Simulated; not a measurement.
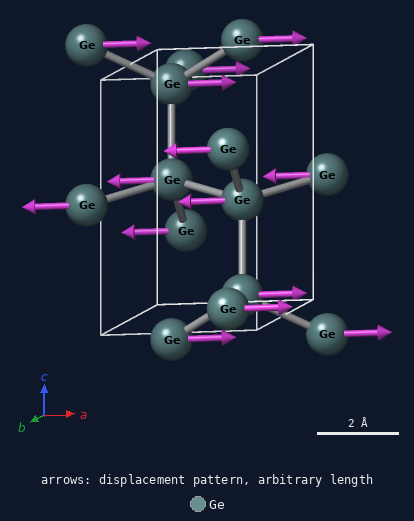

The lowest optical mode of a crystal of Ge relaxed at 7 GPa, space group P6₃/mmc (No. 194), at the zone centre. The pink arrows give the relative displacements of the atoms. A ball-and-stick model of the cell of the calculation, seen from a free direction.

Method: DFT PBE, scalar-relativistic, plane waves, PAW. (plane-wave cutoff 420 eV; k-point mesh 12 × 12 × 8; occupations fermi dirac; smearing width 0.15 eV; target pressure 7 GPa; no spin polarisation)

The frequencies depend somewhat on the k-mesh and the smearing.

> Is this crystal at a minimum with respect to the drawn distortion?

Yes: this softest mode has a real frequency, and so have all others here. That speaks for this wave vector alone: the rest of the zone wasn't checked in this run. This is the E₂u mode (doubly degenerate; one member of the set is drawn) at 44 cm⁻¹, the lowest optical level, silent by symmetry (neither infrared- nor Raman-active). All motion is along a; atoms of one kind move against one another, with no net shift of their sublattice.

Cost: the PBE phonon run behind this took 2.9 min (wall time) on one thread of AMD EPYC 9R45 (Zen 5), with a peak memory of 2.4 GiB. Command: `dft run input.yaml --threads 1 --pin off --max-ram 3072MiB --backend cpu --events-out ev --progress --plain --runs-dir out`. The host was shared, so the time is rough. The program was a development build.
